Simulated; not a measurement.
Single-point calculation of ZrSe$_{2}$

- system: ZrSe$_{2}$ (slab, 6 atoms in the cell)
- method: DFT PBE+D3(BJ), scalar-relativistic, plane waves, PAW, PAW set soft_1, no spin polarisation

The structure derives from an entry of the Crystallography Open Database. Figures and captions count atoms from 1; the log counts them from 0 in places.

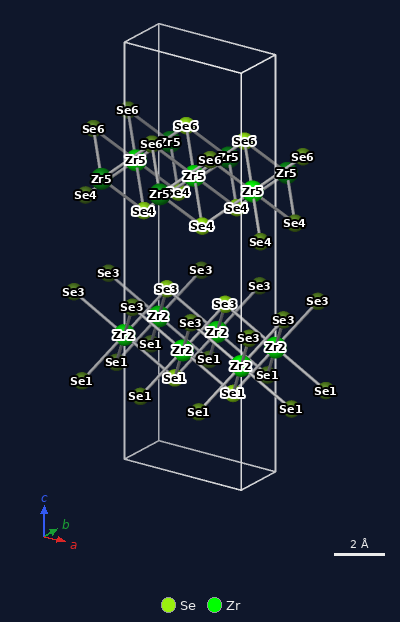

The structure as given in the input (ball-and-stick view of the 2 × 1 repeat of the cell, with the vacuum cut short, seen slightly off an axis; neighbours outside the cell are drawn fainter; atoms are numbered from 1 in the order of the input).

**Summary**

- outcome: converged
- electrons treated: 88
- free energy: −30254.0540 eV
- work function, top face: 5.34 eV
- work function, bottom face: 5.35 eV
- Fermi energy: 2.056 eV
- gap on the k-point mesh: 0.35 eV
- work function (upper face): 5.34 eV
- largest force (length of the vector): 0.067 eV/Å
- hardware: 1 thread of AMD EPYC 7571, 32 GiB of memory available, shared host
- wall time: 3 min
- peak memory: 0.77 GiB

**Input file**
```yaml
crystal:
  lattice:
    - [3.7546299659, 0.0, 0.0]
    - [-1.8773149829, 3.2516049323, 0.0]
    - [0.0, 0.0, 23.8752162147]
  atoms:
    - { symbol: Se, position: [0.6666666667, 0.3333333333, 0.1884799685] }
    - { symbol: Zr, position: [0.0, 0.0, 0.2552355547] }
    - { symbol: Se, position: [0.3333333333, 0.6666666667, 0.3219911409] }
    - { symbol: Se, position: [0.3333333333, 1.0, 0.4773824038] }
    - { symbol: Zr, position: [1.0, 1.3333333333, 0.54413799] }
    - { symbol: Se, position: [0.6666666667, 0.6666666667, 0.6108935761] }
basis:
  ecutwfc: 420
kpoints:
  mp_grid: { grid: [9, 9, 1] }
hamiltonian:
  xc: pbe
  pseudopotentials: { kind: paw, paw: { folder: soft_1 } }
  dispersion: d3bj
scf:
  occupations: { method: gaussian, width: 0.05 }
output:
  forces: true
  eigenvalues: true
efield:
  axis: 3
  dipole_correction: true
  ramp_width: 0.04
```

Launched with:
```bash
dft run input.yaml --threads 1 --pin off --max-ram 3072MiB --backend cpu --events-out ev --progress --plain --runs-dir out
```

**Log**
```
Engine: dft, x86_64-unknown-linux-gnu
Pseudopotentials: kind: paw
Pseudopotential: Se, paw, valence charge 16, recommended cutoff 420 eV (normal), [file]
Pseudopotential: Zr, paw, valence charge 12, recommended cutoff 420 eV (normal), [file]
Functional definition: PBE
  parameter kappa = 0.804
  parameter beta = 0.06672455060314922
  exchange = pbe_x(kappa = kappa, mu = beta*pi^2/3)
  correlation = pbe_c(beta = beta)
Crystal: 6 atoms, lattice volume = 291.482 Å³
Basis set: ecut = 420 eV, 5719 PW (Γ), exchange–correlation on 54×54×320 points (8 copies of the dense FFT grid, shifted against one another)
Bands: 53, of which v1, the nominal top of the filled ones, is band 44 counted from 1 (43 counted from 0)
Symmetry: 1 space group operations
k-points: 41 of 81 (time reversal used)
Non-local potential: Se, projectors of the file, l = 0: 2, l = 1: 2, l = 2: 3, l = 3: 1
Non-local potential: Zr, projectors of the file, l = 0: 3, l = 1: 2, l = 2: 2, l = 3: 1
PAW form: soft (Blöchl's): semilocal exchange-correlation on the pseudo side does not see the compensation charge
PAW one-centre angular grid: Se, 590 points (default); XC on 64 Gauss nodes
PAW one-centre angular grid: Zr, 590 points (default); XC on 64 Gauss nodes
Initial density: superposition of atomic densities (neutral atoms: chi_scale 0, normalization atom)
Initial wavefunctions: pseudopotential atomic-orbital guess
Functional: x = pbe(κ = 0.804, μ = 0.2195149727645171), c = pbe(β = 0.06672455060314922)
SCF iter   1: F=—  HF=-30254.980217 eV  |F-HF|=—  |Δ(HF+E_count)|=         —  Δρ=2.74e-2  dr2=3.34e0  ethr=3.10e-3  p=0.000 e·Å  D=2.26e-6 V/Å  ΔV_dip=-0.00 eV  dr2_dipole=2.68e-11  V_vac-E_F(+/−)=6.56/6.56 eV  ⟨swp⟩=7.2  Hψ=8171  notcnv=0  defer=3
efield: sawtooth ramp at fractional position 0.8797 (placed from the atoms, in the widest stretch of the axis that holds none; the zero of the levels goes with the place), width 0.0400; the density the first Hamiltonian is built on has a dipole p = 0.000 e·Å; the dipole correction subtracts the counter field D = 2.26e-6 V/Å, which shifts the + side's vacuum level by -0.00 eV against the − side's; the planar-averaged density in the ramp window peaks in size at 1.0e-5 e/Å³
preconditioner: auto → Resta (q_TF=auto, 2.235 Å⁻¹)  ε∞=3.3  [insulator: Δε(μ)=0.930 eV  Ē_g=8.174 eV  σ=0.050 eV  W_gap=1.00  n_scr=70 (ndim 8)  ℏωp=12.3 eV  f_vac=0.458  D(μ)=0.00/eV (n_scr^D=0)  ε∞_Penn≈3.3  vacuum switching on, ρ_ref=4.8e-3 e/Å³]
SCF iter   2: F=—  HF=-30254.163571 eV  |F-HF|=—  |Δ(HF+E_count)|=   8.17e-1  Δρ=1.21e-2  dr2=6.73e-1  ethr=3.10e-3  p=0.000 e·Å  D=1.48e-7 V/Å  ΔV_dip=-0.00 eV  dr2_dipole=7.12e-10  V_vac-E_F(+/−)=6.19/6.19 eV  ⟨swp⟩=3.0  Hψ=3507  notcnv=0  defer=117
SCF iter   3: F=—  HF=-30254.060262 eV  |F-HF|=—  |Δ(HF+E_count)|=   1.03e-1  Δρ=6.19e-3  dr2=1.27e-1  ethr=7.65e-4  p=-0.000 e·Å  D=-1.22e-5 V/Å  ΔV_dip=0.00 eV  dr2_dipole=5.44e-9  V_vac-E_F(+/−)=5.69/5.69 eV  ⟨swp⟩=2.2  Hψ=2915  notcnv=0  defer=117
SCF iter   4: F=—  HF=-30254.051182 eV  |F-HF|=—  |Δ(HF+E_count)|=   9.08e-3  Δρ=1.69e-3  dr2=9.34e-3  ethr=1.44e-4  p=0.000 e·Å  D=5.48e-6 V/Å  ΔV_dip=-0.00 eV  dr2_dipole=5.35e-9  V_vac-E_F(+/−)=5.49/5.49 eV  ⟨swp⟩=2.3  Hψ=2997  notcnv=0  defer=117
SCF iter   5: F=—  HF=-30254.053756 eV  |F-HF|=—  |Δ(HF+E_count)|=   2.57e-3  Δρ=3.72e-4  dr2=7.26e-4  ethr=1.06e-5  p=-0.000 e·Å  D=-2.24e-5 V/Å  ΔV_dip=0.00 eV  dr2_dipole=5.71e-8  V_vac-E_F(+/−)=5.38/5.38 eV  ⟨swp⟩=2.0  Hψ=2612  notcnv=0  defer=117
SCF iter   6: F=—  HF=-30254.054117 eV  |F-HF|=—  |Δ(HF+E_count)|=   3.61e-4  Δρ=2.29e-4  dr2=1.54e-3  ethr=8.25e-7  p=0.000 e·Å  D=7.68e-5 V/Å  ΔV_dip=-0.00 eV  dr2_dipole=6.37e-7  V_vac-E_F(+/−)=5.34/5.35 eV  ⟨swp⟩=2.3  Hψ=3980  notcnv=0  defer=117
SCF iter   7: F=—  HF=-30254.053991 eV  |F-HF|=—  |Δ(HF+E_count)|=   1.25e-4  Δρ=1.14e-4  dr2=1.38e-4  ethr=8.25e-7  p=-0.000 e·Å  D=-1.39e-5 V/Å  ΔV_dip=0.00 eV  dr2_dipole=2.69e-8  V_vac-E_F(+/−)=5.35/5.35 eV  ⟨swp⟩=2.0  Hψ=2504  notcnv=0  defer=117
SCF iter   8: F=—  HF=-30254.053972 eV  |F-HF|=—  |Δ(HF+E_count)|=   1.96e-5  Δρ=4.22e-5  dr2=1.24e-5  ethr=1.57e-7  p=0.000 e·Å  D=5.17e-6 V/Å  ΔV_dip=-0.00 eV  dr2_dipole=2.24e-9  V_vac-E_F(+/−)=5.35/5.35 eV  ⟨swp⟩=2.2  Hψ=2847  notcnv=0  defer=117
SCF iter   9: F=—  HF=-30254.054039 eV  |F-HF|=—  |Δ(HF+E_count)|=   6.67e-5  Δρ=1.06e-5  dr2=4.77e-7  ethr=1.40e-8  p=-0.000 e·Å  D=-6.38e-6 V/Å  ΔV_dip=0.00 eV  dr2_dipole=6.39e-9  V_vac-E_F(+/−)=5.34/5.34 eV  ⟨swp⟩=3.0  Hψ=4133  notcnv=0  defer=117
SCF iter  10: F=—  HF=-30254.054039 eV  |F-HF|=—  |Δ(HF+E_count)|=   2.01e-7  Δρ=2.84e-6  dr2=1.19e-7  ethr=1.14e-10  p=0.000 e·Å  D=2.60e-5 V/Å  ΔV_dip=-0.00 eV  dr2_dipole=6.60e-8  V_vac-E_F(+/−)=5.34/5.34 eV  ⟨swp⟩=13.5  Hψ=10634  notcnv=0
SCF iter  11: F=-30254.054039 eV  HF=-30254.054039 eV  |F-HF|=8.77e-8  |Δ(HF+E_count)|=   1.75e-9  Δρ=1.82e-6  dr2=6.11e-8  ethr=1.14e-10  p=-0.000 e·Å  D=-1.69e-5 V/Å  ΔV_dip=0.00 eV  dr2_dipole=3.56e-8  V_vac-E_F(+/−)=5.34/5.34 eV  ⟨swp⟩=4.4  Hψ=6641  notcnv=0
SCF 1 converged in 11 iterations: F = -30254.054039 eV  dr2 = 6.11e-8
  greatest PAW one-centre occupation: 1.000 electrons in one spin orbital (limit 2), on the Se atom at site 2 (counted from 0), in its partial waves of l = 2
```

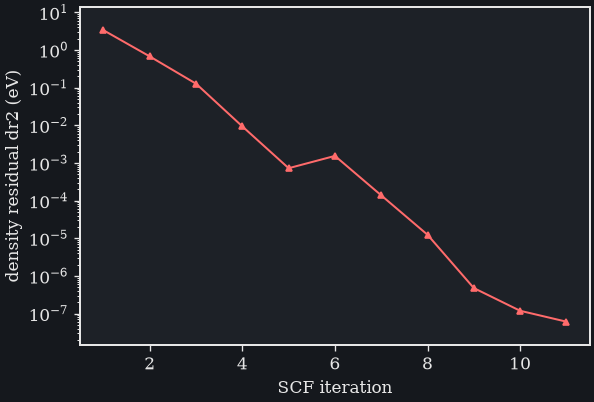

Convergence of the self-consistent field: density residual dr2 against the SCF iteration. The residual comes down, with one marked jump up, by a factor of about 2, at step 6.

```
SCF converged after 11 iterations
Free energy (F): -30254.054039 eV
Harris-Foulkes:  -30254.054039 eV  (|F-HF|=8.77e-8)
Internal energy: -30254.054039 eV  (E = F + TS)
E sigma→0 (E₀):  -30254.054039 eV
Entropy (-TS):   -0.000000 eV (-0.000 meV/atom)
Fermi energy:    2.056264 eV
Dipole field:    D = 0.000193 V/Å  (p = 0.000311 e·Å, saw-weighted, corrected)
Work function:   Φ+ = 5.3421 eV   Φ− = 5.3467 eV
Levels:          The Fermi level and band energies are counted from a zero that moves with the ramp; work functions are not
--- Per-component energies (eV) ---
  E_band       = -2394.247889
  E_kinetic    = 1074.542786
  E_local      = -61593.087350  (includes V_loc(G=0)·N_el)
  E_nonlocal   = -1272.367597
  E_hartree    = 30532.643219
  E_xc         = -651.732605
  E_vxc        = -729.377018  (∫ρ·V_xc dr)
  E_paw        = -14446.609203  (= ΣΔE_a)
  E_vpaw       = -939.247550  (= ΣTr[D̂ρ^β])
  E_aug_tail   = -0.001559  (compensation charges beyond the density's cutoff)
  E_efield     = 0.000000  (sawtooth field / dipole correction)
  E_vefield    = 0.000000  (∫n·V_field dr)
  E_ewald      = 16104.416311
  E_disp       = -1.858041  (pairwise vdW)
  E_smearing   = -0.000000  (= −TS)
  E_closure    = 0.000000  (closes the sum)
  Σ components = -30254.054039   (vs F -30254.054039, Δ=0.00e0)
--- Forces (eV/Å), atoms counted from 1 ---
  atom   1  Se     0.00134646    -0.00251340     0.00635229
  atom   2  Zr     0.00027876     0.00018489     0.04378165
  atom   3  Se     0.00376006    -0.00699986     0.06586377
  atom   4  Se    -0.00418187     0.00675775    -0.06602426
  atom   5  Zr     0.00029962     0.00014817    -0.04356158
  atom   6  Se    -0.00150311     0.00242275    -0.00652462
  max |Σ_I F_I| component: 1.13e-4 eV/Å
--- Band table (eV; the first three rows and the last of 41) ---
  k-point 0: bands = ["-47.5674", "-47.5672", "-45.0062", "-45.0061", "-45.0054", "-45.0054", "-44.9999", "-44.9998", "-44.9988", "-44.9987", "-44.9980", "-44.9980", "-44.9911", "-44.9910", "-44.9906", "-44.9905", "-44.9844", "-44.9843", "-44.9839", "-44.9838", "-44.9838", "-44.9833", "-25.6125", "-25.6123", "-25.4974", "-25.4972", "-25.4968", "-25.4966", "-11.1948", "-11.1474", "-10.3195", "-10.2531", "-2.4517", "-2.1595", "-0.6367", "-0.6365", "-0.6295", "-0.6294", "0.3339", "0.9532", "1.8592", "1.8597", "1.8849", "1.8850", "2.9754", "2.9756", "2.9774", "2.9775", "3.4082", "3.6354", "6.3187", "6.3235", "6.3697"]
  k-point 1: bands = ["-47.5661", "-47.5659", "-45.0061", "-45.0060", "-45.0054", "-45.0053", "-44.9999", "-44.9997", "-44.9988", "-44.9987", "-44.9980", "-44.9980", "-44.9910", "-44.9909", "-44.9905", "-44.9904", "-44.9844", "-44.9842", "-44.9839", "-44.9838", "-44.9837", "-44.9832", "-25.6069", "-25.6067", "-25.5210", "-25.5206", "-25.5025", "-25.5018", "-11.0840", "-11.0370", "-10.3106", "-10.2482", "-2.2931", "-2.0079", "-1.0338", "-0.9383", "-0.5779", "-0.5731", "0.7018", "0.9143", "0.9564", "1.1910", "1.4594", "1.4729", "3.0100", "3.0328", "3.4201", "3.4242", "3.6749", "3.9374", "5.6918", "5.7752", "6.2533"]
  k-point 2: bands = ["-47.5627", "-47.5625", "-45.0061", "-45.0057", "-45.0053", "-45.0050", "-44.9998", "-44.9996", "-44.9988", "-44.9985", "-44.9980", "-44.9978", "-44.9910", "-44.9905", "-44.9904", "-44.9901", "-44.9844", "-44.9841", "-44.9838", "-44.9837", "-44.9836", "-44.9831", "-25.5938", "-25.5934", "-25.5797", "-25.5792", "-25.5155", "-25.5147", "-10.7935", "-10.7486", "-10.2824", "-10.2308", "-1.9131", "-1.6834", "-1.4678", "-1.3237", "-0.4843", "-0.4765", "-0.4628", "-0.4149", "0.9186", "0.9681", "0.9900", "1.2008", "2.7214", "2.7745", "3.9903", "3.9986", "4.1023", "4.3468", "5.3725", "5.6677", "6.2234"]
  k-point 40: bands = ["-47.5569", "-47.5567", "-45.0059", "-45.0058", "-45.0046", "-45.0045", "-44.9996", "-44.9995", "-44.9986", "-44.9985", "-44.9977", "-44.9976", "-44.9908", "-44.9904", "-44.9897", "-44.9893", "-44.9844", "-44.9840", "-44.9839", "-44.9835", "-44.9834", "-44.9829", "-25.6697", "-25.6694", "-25.5677", "-25.5676", "-25.5486", "-25.5484", "-10.3533", "-10.3090", "-10.1205", "-10.0787", "-2.2975", "-2.2376", "-1.5935", "-1.4761", "-0.8617", "-0.6535", "-0.6361", "-0.5223", "0.1904", "0.2334", "0.3371", "0.5497", "2.7566", "2.8667", "4.2096", "4.2913", "4.7702", "4.7997", "5.9486", "6.0512", "6.7228"]
```

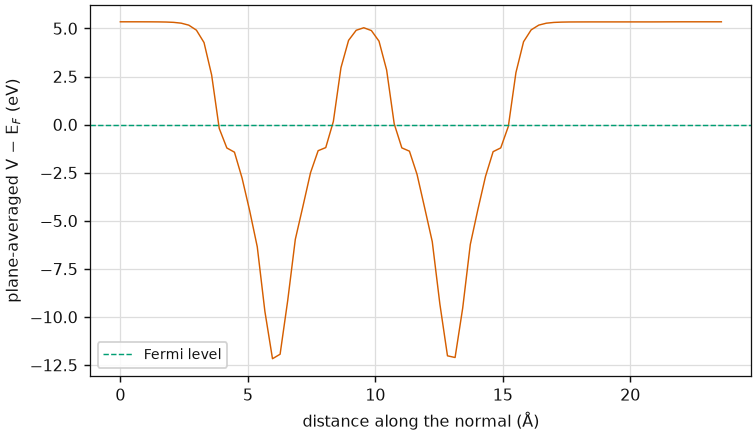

Plane average of the electrostatic potential energy of an electron across the cell, from the Fermi level. The vacuum level lies 5.34 eV above the Fermi level.

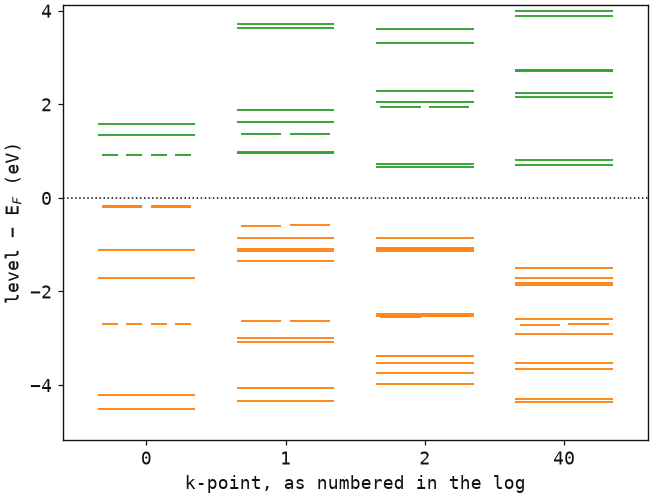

Kohn–Sham levels near the Fermi level (dotted) at the few k-points that the log prints; levels within 0.02 eV of each other stand side by side. Among these points the highest filled and lowest empty levels are 0.84 eV apart; the gap on the full mesh, 0.35 eV, has an edge at a point that isn't printed.
